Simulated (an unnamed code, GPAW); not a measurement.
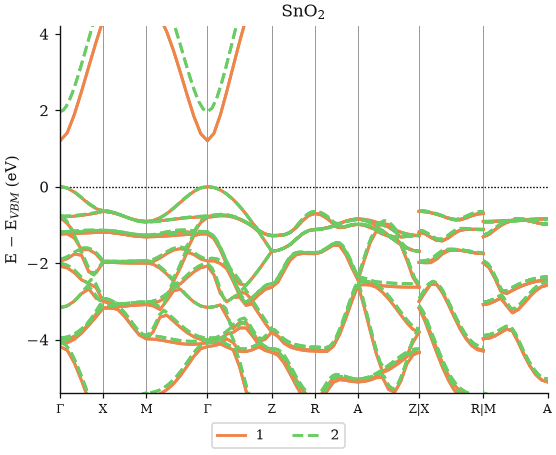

Band structures of rutile-type SnO$_{2}$, space group P4_2/mnm (No. 136), 6 atoms in the cell (a = 4.738 Å, c = 3.187 Å (tetragonal axes)), by two methods on the same cell. Each is counted from its own valence-band top.

Question: Which curve is which? The methods: r2SCAN+SOC (unnamed code), SOGGA+SOC (GPAW).

Answer: 1 is SOGGA+SOC (GPAW); 2 is r2SCAN+SOC (unnamed code). SOGGA+SOC (GPAW) gives a gap of 1.20 eV along the path and r2SCAN+SOC (unnamed code) gives a gap of 1.96 eV along the path.

Settings. SOGGA+SOC (GPAW): PAW data sets generated in the run's folder for this functional, spin-orbit coupling, no magnetisation, 4×4×5 k mesh, 800 eV cutoff, Fermi-Dirac smearing of 0.05 eV (GPAW 26.7.0). r2SCAN+SOC (unnamed code): unnamed-code PAW, spin-orbit coupling, no magnetisation, 5×5×6 k mesh, 500 eV cutoff, Fermi-Dirac smearing of 0.05 eV (unnamed code).

Bands are joined in order of energy. The two runs differ in program as well. LDA, GGA and most meta-GGA functionals understate gaps. r2SCAN+SOC (unnamed code): the PAW data sets were made with another functional. SOGGA+SOC (GPAW): the k mesh is coarse. SOGGA+SOC (GPAW): spin-orbit coupling was added after a scalar SCF, so levels and gaps hold it while energy, forces, pressure and moments don't. SOGGA+SOC (GPAW): this program's spin-orbit splittings come out too wide for heavy elements.

Wall time with 6 atoms in the input: r2SCAN band structure with spin-orbit coupling in the unnamed code, 4.1 min on 2 threads of Intel Xeon at 2.5 GHz (Skylake/Cascade Lake). Time covers all that its run computed. The hosts were shared, and the unnamed code was a development build.
